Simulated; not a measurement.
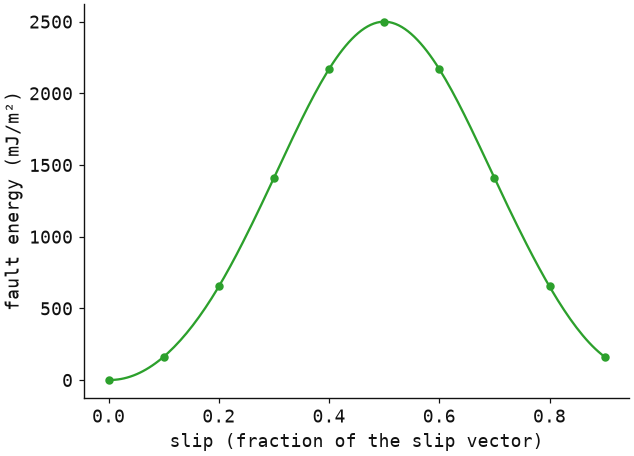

The picture above shows the fault energy against slip.

Calculation: rigid slide of a crystal across a plane by tilting cell vector c, one fault a cell, unrelaxed, by plane-wave density functional theory with PAW datasets, free energies less that of the undisturbed cell, pressure positive in compression; scalar-relativistic. Level: PBE, no spin polarisation.

> For which of these solids was it computed?
A. CaF₂, Fm-3m (No. 225), 13.6 Å³/atom
B. AlN, P6_3mc (No. 186), 10.4 Å³/atom
C. ZnS, P6_3mc (No. 186), 20.2 Å³/atom

A, CaF₂: fault energy from 0.0 mJ/m² to 2499.1 mJ/m². The others give: AlN, fault energy from 0.0 mJ/m² to 3756.9 mJ/m²; ZnS, fault energy from 0.0 mJ/m² to 1281.8 mJ/m².

For AlN, limits of the calculation: odd k mesh can miss points on the zone edge; reference crystal is not relaxed.

For CaF₂, limits of the calculation: odd k mesh can miss points on the zone edge; reference crystal is not relaxed.

Timing: 30 of the runs behind this (PBE single point; inputs of 8 to 9 atoms) took 0.88 to 18 s of wall time each (median 3.2 s), on 2 threads of AMD EPYC 9R45 (Zen 5) or Intel Xeon Platinum 8259CL (Skylake/Cascade Lake). The hosts were shared with other jobs. The program was a development build.
